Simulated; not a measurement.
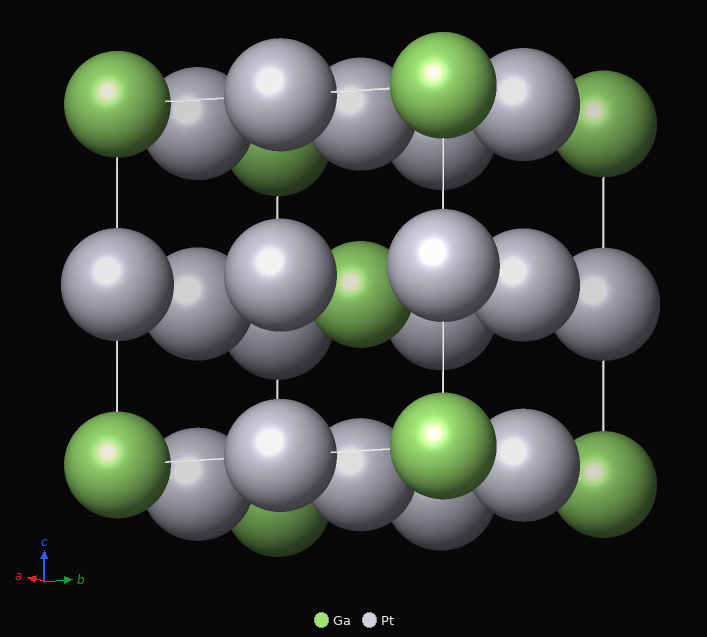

Shown here is a spheres-only view of the crystal, taken from a general direction. The box is the conventional unit cell; atoms on or close to its faces, edges and corners are drawn wherever they repeat. Cell: a = 4.868 Å, b = 4.868 Å, c = 4.868 Å, α = 90.00°, β = 90.00°, γ = 90.00°.

What is this?

The stoichiometry is GaPt$_{3}$. The atoms follow space group Im-3m (No. 229); the Bravais lattice is body-centred cubic. Cell content 2 Ga, 6 Pt; Z = 2. The neighbours of Ga are six Pt in an octahedral arrangement at about 2.4 Å. The neighbours of Pt are four Pt and two Ga in an octahedral arrangement (about 2.4 Å to Pt, 2.4 Å to Ga).

Source of the structure: a structure listed in the Materials Project. The cell was then strained or its atoms displaced on purpose. It went into a calculation with the program.

At this level of theory the cell isn't at rest (compressed, at 43 GPa), so its distances can differ from those at equilibrium, the more so the softer the solid.

The LDA single point behind this (4 atoms in its input) took 12 s of wall time on one thread (processor not recorded). The program was a development build.
